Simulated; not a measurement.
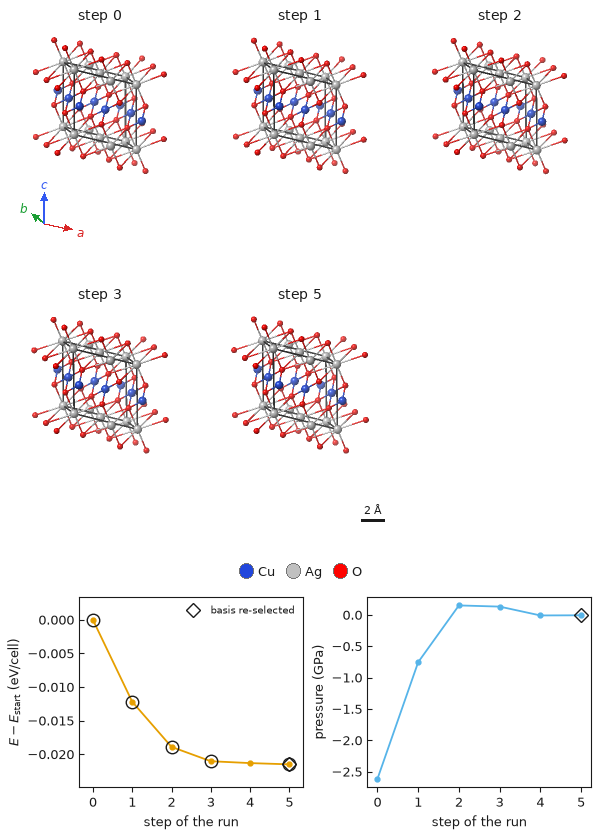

Frames of a relaxation of solid CuAgO2 (set up in C2/m), marked on the history of the run. Style: ball-and-stick. Shown: the conventional cell (2 times the calculation's cell), slightly off an axis. Lengths and directions refer to the drawn axes.

Computed with an electronic-structure code, DFT r2SCAN, scalar-relativistic, plane waves, PAW.

Input
```yaml
crystal:
  lattice:
    - [3.0378, -1.4044, 0.0]
    - [3.0378, 1.4044, 0.0]
    - [-1.81353, 0.0, 5.58578]
  atoms:
    - { symbol: Cu, position: [0.5, 0.5, 0.5] }
    - { symbol: Ag, position: [0.0, 0.0, 0.0] }
    - { symbol: O, position: [0.1457, 0.1457, 0.699] }
    - { symbol: O, position: [0.8543, 0.8543, 0.301] }
basis:
  ecutwfc: 500
kpoints:
  mp_grid: { grid: [16, 16, 8] }
hamiltonian:
  xc: r2scan
scf:
  occupations: { method: gaussian, width: 0.1 }
output:
  forces: true
  stress: true
  eigenvalues: true
  write_density: true
  write_potential: true
  elf: true
  volumetric_format: npy
relax:
  adjacent_minimum: "off"
  f_tol: 0.005
  max_steps: 80
  cell: { stress_tol: 0.05 }
```

Run as
```bash
dft run input.yaml --threads 1 --pin off --max-ram 2560MiB --backend cpu --events-out ev --progress --plain --runs-dir out
```

### What happens along the run?

The energy falls by 21.5 meV per cell of the calculation in 4 accepted moves (5 points after the start). The largest force component goes from 0.22 to 0.0036 eV/Å. Pressure: −2.61 GPa at the start and −0.01 GPa at the end. The SCF was repeated once at an unchanged geometry on a basis and grid sized afresh for the cell, which shifted the energy by 0.2 meV per cell of the calculation at most. The largest moves relative to the cell, 0.098 Å, are those of O3 and O4. O4 goes along [2 0 −1]. Cu and Ag stay in place. Cell: a 6.076 → 6.202 Å (+2.1 %), b 2.809 → 2.781 Å (−1.0 %), c 5.873 → 5.902 Å (+0.5 %), β 108.0° → 109.3°. Volume +0.8 %. Among the contacts that change: Ag2–O3 2.208 → 2.155 Å, Ag2–Ag2 2.809 → 2.781 Å, Ag2–O3 (another image) 2.717 → 2.741 Å, Cu1–O3 1.866 → 1.852 Å. Among the angles between lasting bonds that change: Cu1–O4–Ag2 105.8° → 108.8°. The space group stays C2/m (No. 12). The run took 11 min on 1 thread of Arm Neoverse V1, with other jobs on the host, peak memory 1.1 GiB. From step 0 to 1: O atoms move most (0.02 Å), volume −1.1 %, energy −12.2 meV per cell of the calculation. From step 1 to 2: O atoms move most (0.04 Å), volume +0.5 %, energy −6.7 meV per cell of the calculation. From step 2 to 3: O atoms move most (0.03 Å), volume +1.1 %, energy −2.1 meV per cell of the calculation. From step 3 to 5: volume +0.4 %, energy −0.5 meV per cell of the calculation.

```json
{"step": "0", "E − E(0), meV/atom": "0.00", "largest force component, eV/Å": "0.2150", "pressure, GPa": "-2.61", "volume, Å³/atom": "11.915", "note": ""}
{"step": "1", "E − E(0), meV/atom": "-3.04", "largest force component, eV/Å": "0.1387", "pressure, GPa": "-0.75", "volume, Å³/atom": "11.783", "note": ""}
{"step": "2", "E − E(0), meV/atom": "-4.72", "largest force component, eV/Å": "0.0589", "pressure, GPa": "0.15", "volume, Å³/atom": "11.838", "note": ""}
{"step": "3", "E − E(0), meV/atom": "-5.26", "largest force component, eV/Å": "0.0214", "pressure, GPa": "0.13", "volume, Å³/atom": "11.965", "note": ""}
{"step": "4", "E − E(0), meV/atom": "-5.33", "largest force component, eV/Å": "0.0037", "pressure, GPa": "-0.01", "volume, Å³/atom": "12.011", "note": ""}
{"step": "5", "E − E(0), meV/atom": "-5.37", "largest force component, eV/Å": "0.0036", "pressure, GPa": "-0.01", "volume, Å³/atom": "12.011", "note": "same geometry, new basis"}
```
